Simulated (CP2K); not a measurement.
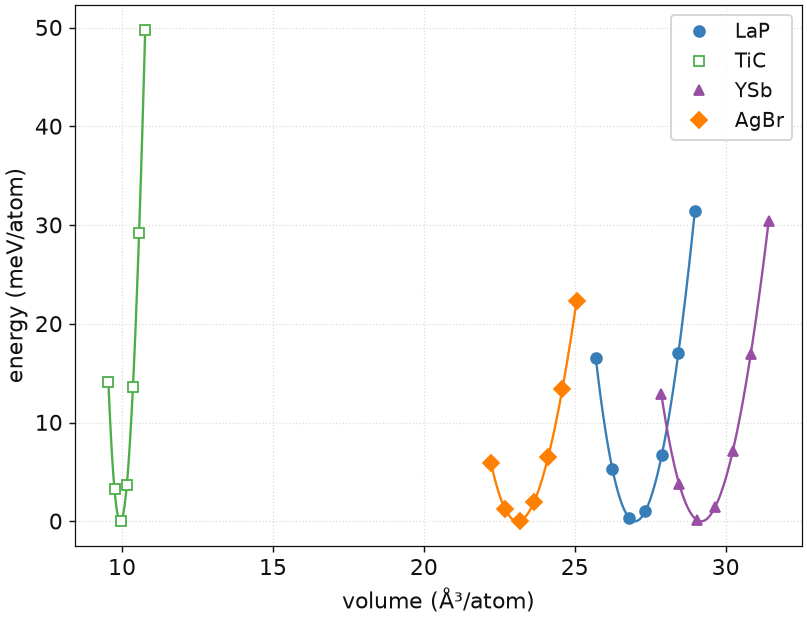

The picture above shows the energy against volume, with one curve for each compound, for AgBr, LaP, TiC and YSb (all in space group Fm-3m (No. 225)).

How it was computed, with CP2K 2026.2: DFT in Gaussian orbitals with a plane-wave density, no spin polarisation; energies at scaled volumes of the given cell, shape and fractions fixed, counted from the fit's minimum, third-order Birch-Murnaghan fit. Level: PBEsol.

- occupations: Fermi–Dirac
- smearing width: 0.05 eV
- potentials: GTH PBE with UZH TZVP basis
- density cutoff: 6123 eV

Settings that differ: LaP: k mesh 8×8×8; TiC: k mesh 11×11×11; YSb: k mesh 8×8×8; AgBr: k mesh 8×8×8.

> Order the curves by fitted equilibrium volume, smallest first.

TiC 9.944, AgBr 23.107, LaP 26.997, YSb 29.188 Å³/atom.

> Order the curves by fitted bulk modulus, smallest first.

AgBr 51.6, YSb 64.2, LaP 78.0, TiC 267.9 GPa.

Timing: 4 timed runs behind this (PBEsol equation of state; inputs of 2 atoms) needed 5.9 to 22 min of wall time each, on one thread of Arm Neoverse V2 or Intel Xeon 6975P-C (Granite Rapids). The hosts were shared with other jobs, which can slow a run.
